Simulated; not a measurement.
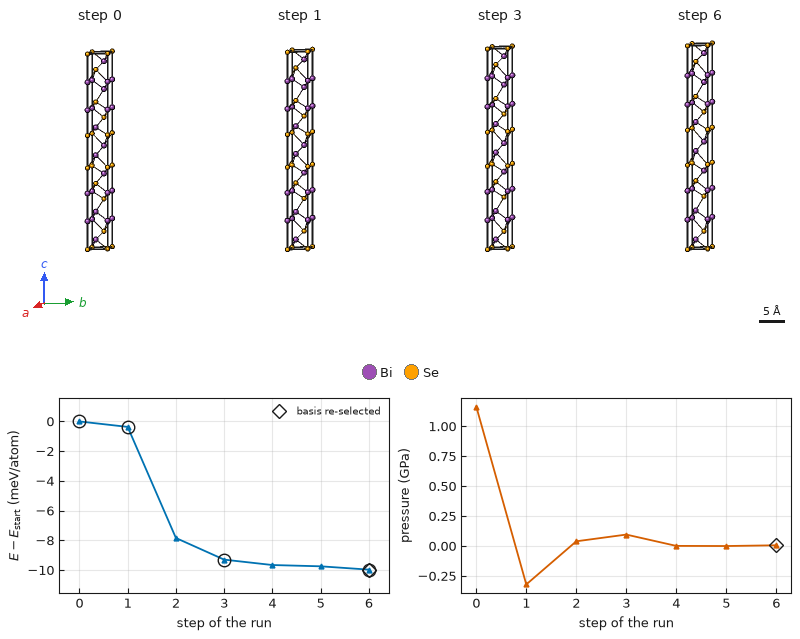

Frames of a relaxation of crystalline Bi4Se3 (built on the database_166 type) (coarse preliminary run), marked on the history of the run. Style: ball-and-stick. Shown: the conventional cell (3 times the calculation's cell), slightly off an axis. Lengths and directions refer to the drawn axes.

Case: structure reported for this formula (R-3m, No. 166).

Theory: DFT r2SCAN, scalar-relativistic, plane waves, PAW.

Input
```yaml
crystal:
  lattice:
    - [2.1350003304, 1.2326430154, 13.33333]
    - [-2.1350003304, 1.2326430154, 13.33333]
    - [0.0, -2.4652860309, 13.33333]
  atoms:
    - { symbol: Bi, position: [0.1445, 0.1445, 0.1445] }
    - { symbol: Bi, position: [0.8555, 0.8555, 0.8555] }
    - { symbol: Bi, position: [0.287, 0.287, 0.287] }
    - { symbol: Bi, position: [0.713, 0.713, 0.713] }
    - { symbol: Se, position: [0.417, 0.417, 0.417] }
    - { symbol: Se, position: [0.583, 0.583, 0.583] }
    - { symbol: Se, position: [0.0, 0.0, 0.0] }
basis:
  ecutwfc: 500
kpoints:
  mp_grid: { grid: [6, 6, 6] }
hamiltonian:
  xc: r2scan
scf:
  occupations: { method: gaussian, width: 0.1 }
  lower_state_search: "off"
output:
  forces: true
  stress: true
  eigenvalues: true
relax:
  adjacent_minimum: "off"
  f_tol: 0.04
  max_steps: 70
  cell: { stress_tol: 0.4 }
```

Command:
```bash
dft run input.yaml --threads 4 --pin off --max-ram 10240MiB --backend cpu --events-out ev --progress --plain --runs-dir out
```

What happens along the run?

After 5 accepted moves (6 points after the start) the energy has fallen by 10.0 meV per atom. The largest force component goes from 0.47 to 0.0036 eV/Å. Pressure: 1.16 GPa at the start and 0.01 GPa at the end. At 1 point the geometry stayed and the basis and grid were re-selected for the new cell (energy shift of 0.2 meV per atom at most each time). The largest moves relative to the cell, 0.12 Å, are those of Se5 and Se6. Se5 goes along −c. Largest moves by element: Se 0.12 Å, Bi 0.07 Å. The drawn cell changes as follows: a = b 4.270 → 4.287 Å (+0.4 %), c 40.000 → 41.672 Å (+4.2 %); the volume changes by +5.0 %. Near-neighbour distances that change, for instance: Bi1–Se5 3.464 → 3.679 Å, Bi1–Bi2 3.037 → 3.009 Å, Bi3–Se7 3.084 → 3.103 Å, Bi3–Se6 2.882 → 2.893 Å. The space group stays R-3m (No. 166). Cost: 51 s on 4 threads of Intel(R) Xeon(R) 6975P-C (Granite Rapids), with other jobs on the host, peak memory 1.4 GiB. Energy changes below include the shifts from bases selected anew. From step 0 to 1: Bi atoms move most (0.10 Å), volume +4.2 %, energy −0.4 meV per atom. From step 1 to 3: Se atoms move most (0.09 Å), energy −8.9 meV per atom. From step 3 to 6: Se atoms move most (0.03 Å), volume +0.9 %, energy −0.7 meV per atom.

| step | E − E(0), meV/atom | largest force component, eV/Å | pressure, GPa | volume, Å³/atom | note |
| --- | --- | --- | --- | --- | --- |
| 0 | 0.00 | 0.4652 | 1.16 | 30.076 |  |
| 1 | -0.37 | 0.6223 | -0.32 | 31.342 |  |
| 2 | -7.84 | 0.0804 | 0.04 | 31.069 |  |
| 3 | -9.29 | 0.0218 | 0.10 | 31.311 |  |
| 4 | -9.65 | 0.0469 | 0.00 | 31.513 |  |
| 5 | -9.74 | 0.0034 | 0.00 | 31.582 |  |
| 6 | -9.96 | 0.0036 | 0.01 | 31.582 | same geometry, new basis |
